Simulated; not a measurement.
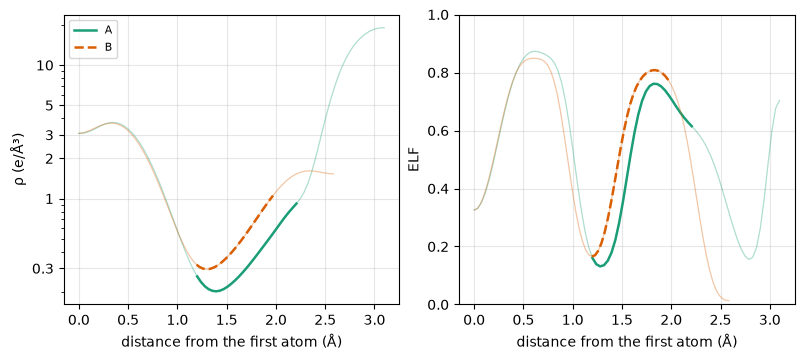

The picture shows: Y₂CI₂. Valence pseudo-density and ELF along straight lines between neighbouring atoms. Thin, pale parts lie inside the atomic spheres.

Space group P-3m1; a structure from a database of computed crystals, not necessarily the ambient phase; started from the database structure prototype, which need not be the ambient phase.

Theory: DFT, HSE06, plane waves, PAW.

Core electrons are frozen (PAW), and the valence fields are smoothed inside the atomic spheres.

### Which curve belongs to which contact (Y–C and Y–I)? The first atom named is at distance zero.

Curve A: Y–I (3.10 Å): the density is about 0.23 e/Å³ at the midpoint, with its minimum of 0.2 e/Å³ about 1.4 Å from Y; the ELF peaks at about 0.75 in the valence shell of I, 1.3 Å from its nucleus, and drops to about 0.15 between the two atoms; a largely ionic contact. Curve B: Y–C (2.58 Å): the density is about 0.3 e/Å³ at the midpoint; the ELF peaks at about 0.80 in the valence shell of C, 0.7 Å from its nucleus, and is about 0.20 at the midpoint: no shared electron pair shows on this line.

Timing: the HSE06 single point behind this (5 atoms in its input) took 76 s of wall time on 4 threads of Arm Neoverse N1, with a peak memory of 2.8 GiB. Launch command: `dft run input.yaml --threads 4 --pin off --max-ram 4608MiB --backend cpu --events-out ev --progress --plain --runs-dir out`. The host was shared, and the program was a development build.
